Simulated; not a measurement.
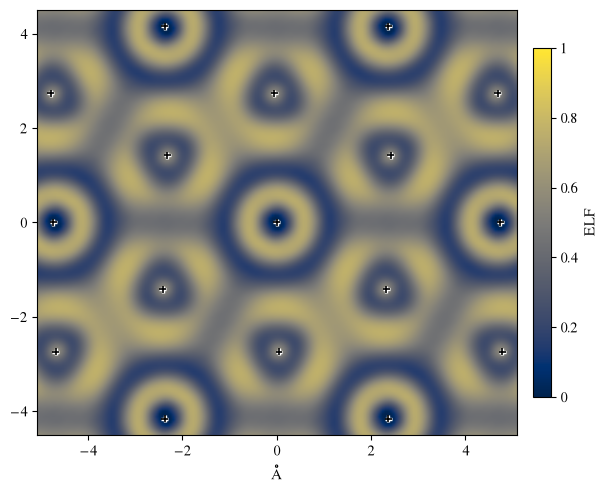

The ELF on a plane through atoms (crosses mark nuclei in the plane).

Theory: DFT PBE, scalar-relativistic, plane waves, PAW.

Candidates:
A. TaSi2, a = 6.70 Å, b = 9.47 Å, c = 4.79 Å, α = 60.35°, β = 90.00°, γ = 90.00°. Space group C222; a cell that goes back to a database of computed crystals (as listed there, or changed since), not necessarily the ambient phase.
B. GaN, a = 3.22 Å, b = 3.22 Å, c = 5.24 Å, α = 90.00°, β = 90.00°, γ = 120.00°. Space group P6₃mc; a cell that goes back to a database of computed crystals (as listed there, or changed since), not necessarily the ambient phase.

> Which system is this?

Candidate A: TaSi2 on the (100) plane of the calculation cell, which holds Ta and Si. Ta–Si (2.74 Å): the ELF peaks at about 0.75 in the valence shell of Si, 0.9 Å from its nucleus, and is about 0.40 at the midpoint. Ta–Si (2.80 Å): the ELF peaks at about 0.75 in the valence shell of Si, 0.9 Å from its nucleus, and is about 0.40 at the midpoint.

Of two timed runs behind this (PBE cell relaxation; inputs of 4 to 18 atoms), the shorter took 36 s of wall time and the longer 63 s, on 1 to 8 threads of Arm Neoverse V1 or Intel Xeon 6975P-C (Granite Rapids). The hosts were shared with other jobs. The program was a development build.
